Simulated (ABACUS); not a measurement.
## Energy of KBr along an even scaling of the cell

System: KBr (Fm-3m, 2 atoms in the cell).
Method: Kohn-Sham DFT of a periodic cell, PBEsol, PseudoDojo NC SR 0.4.1 PBEsol standard, no spin polarisation (ABACUS 3.10.1).

The 7 runs differ only in the geometry, by an even scaling of the cell at fixed fractional positions. The structure derives from an entry of the Crystallography Open Database.

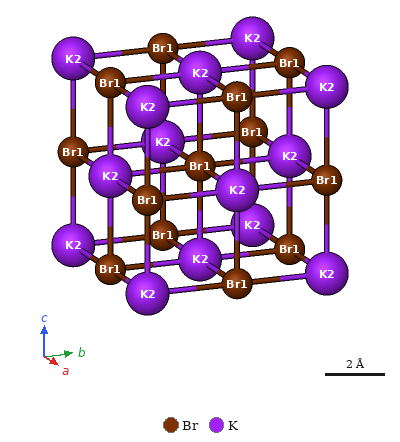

Figure 1. The structure of run 4 (ball-and-stick view of the cell 4 times as large as that of the calculation, set on its symmetry axes, seen slightly off an axis; atoms are numbered from 1 in the order of the input).

## The input of run 4
```
INPUT_PARAMETERS
suffix              KBr
calculation         scf
basis_type          pw
pseudo_dir          ./
symmetry            1
dft_functional      pbesol
ecutwfc             74
pseudo_rcut         7
nspin               1
nbands              12
ks_solver           dav
smearing_method     fd
smearing_sigma      0.00367493
scf_thr             1e-08
scf_nmax            100
mixing_type         broyden
mixing_beta         0.7
cal_force           1
cal_stress          1
kpar                4
```

## File STRU of run 4
```
ATOMIC_SPECIES
Br 79.9040 Br.upf
K 39.0983 K.upf

LATTICE_CONSTANT
1.8897261246

LATTICE_VECTORS
0.0000000000 3.3000000000 3.3000000000
3.3000000000 0.0000000000 3.3000000000
3.3000000000 3.3000000000 0.0000000000

ATOMIC_POSITIONS
Direct

Br
0.0
1
0.5000000000 0.5000000000 0.5000000000 1 1 1

K
0.0
1
0.0000000000 0.0000000000 0.0000000000 1 1 1
```

## File KPT of run 4
```
K_POINTS
0
Gamma
7 7 7 0 0 0
```

Command:
```bash
OMP_NUM_THREADS=1 mpirun -np 4 abacus > log
```

Run 2 differs from it as follows:
```diff
-0.0000000000 3.3000000000 3.3000000000
-3.3000000000 0.0000000000 3.3000000000
-3.3000000000 3.3000000000 0.0000000000
+0.0000000000 3.2553999381 3.2553999381
+3.2553999381 0.0000000000 3.2553999381
+3.2553999381 3.2553999381 0.0000000000
```

## Results, with one run withheld

```csv
run,volume per atom (Å³),"free energy per atom, from the lowest run given (meV)",pressure (GPa),gap on the mesh (eV)
1,33.781,2.58,0.65,4.44
2,34.500,?,?,?
3,35.218,0.00,−0.05,4.33
4,35.937,0.89,−0.34,4.28
5,36.656,3.00,−0.60,4.23
6,37.374,6.21,−0.83,4.19
7,38.093,10.37,−1.03,4.15
```

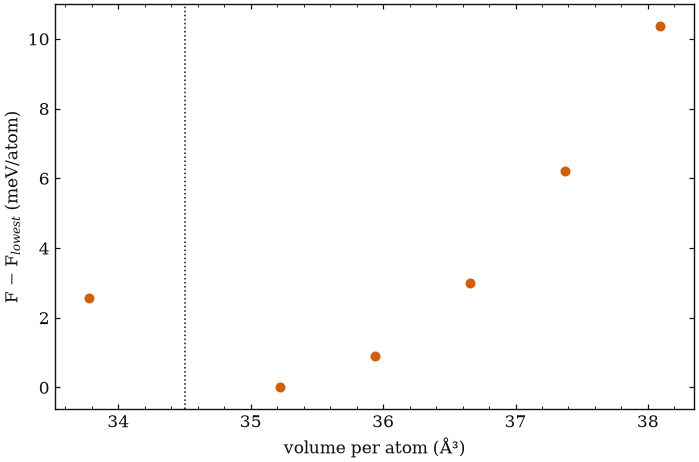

Figure 2. Free energy per atom of the runs given; the dotted line marks run 2.

What should run 2 give?

A cubic polynomial in V^(−2/3) (the Birch–Murnaghan form), fitted to the 6 runs given, misses them by at most 0.01 meV per atom. With x = V^(−2/3) − 0.09150 Å⁻², it reads F = 1.3414 − 1525.9 x + 4.2431e+05 x² + 2.3711e+06 x³ (meV per atom). At run 2 it gives 0.50 meV per atom, and the run itself gives 0.50. The slope of the fit gives a pressure −dF/dV of 0.28 GPa there, and the run prints 0.28 GPa. The fit has its minimum at 35.105 Å³ per atom, where V d²F/dV² gives 15.4 GPa: the bulk modulus at this level, since symmetry fixes the shape and the positions. The gap on the mesh goes, without turning, from 4.44 eV in run 1 to 4.15 eV in run 7; run 2 has 4.38 eV. These are gaps of this functional on this mesh, which can miss the band edges; they aren't the measured gap.

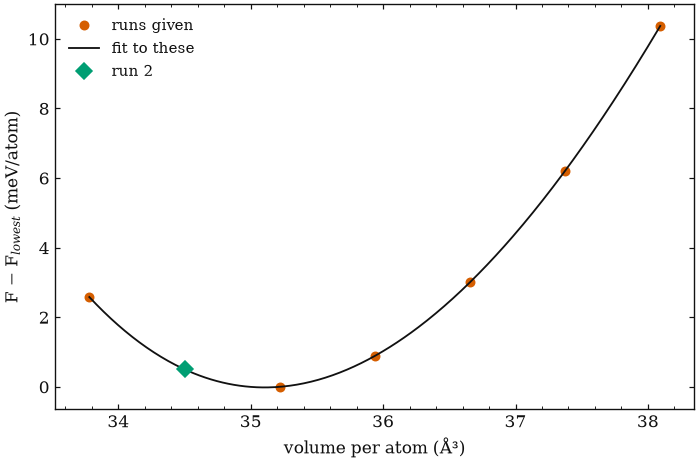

Figure 3. The fit and the withheld run.

## Some lines of the output (run 2)
```
[...]
                          Volume (Bohr^3) = 465.629
                             Volume (A^3) = 68.999
 E_Fermi        0.1960203785         2.6669940714
 E_Fermi        0.3308468669         4.5014025547
 E_Fermi        0.2988716310         4.0663571522
 E_Fermi        0.2981293378         4.0562577346
 E_Fermi        0.2981689745         4.0567970199
 E_Fermi        0.2982514733         4.0579194737
 E_KS(sigma->0) -91.6814636289       -1247.3903063327
 E_Fermi        0.2982962622         4.0585288583
 final etot is -1247.3903063 eV
 EFERMI = 4.0585288583 eV
 TOTAL-PRESSURE: 2.754781 KBAR
 !FINAL_ETOT_IS -1247.3903063326824849 eV
```

Run times: 7 timed runs behind this (PBEsol equation of state; inputs of 2 atoms) took 7.9 to 11 s of wall time each (median 10 s), on 4 MPI ranks of Intel Xeon Platinum 8259CL (Skylake/Cascade Lake). The hosts were shared, so the times are rough.
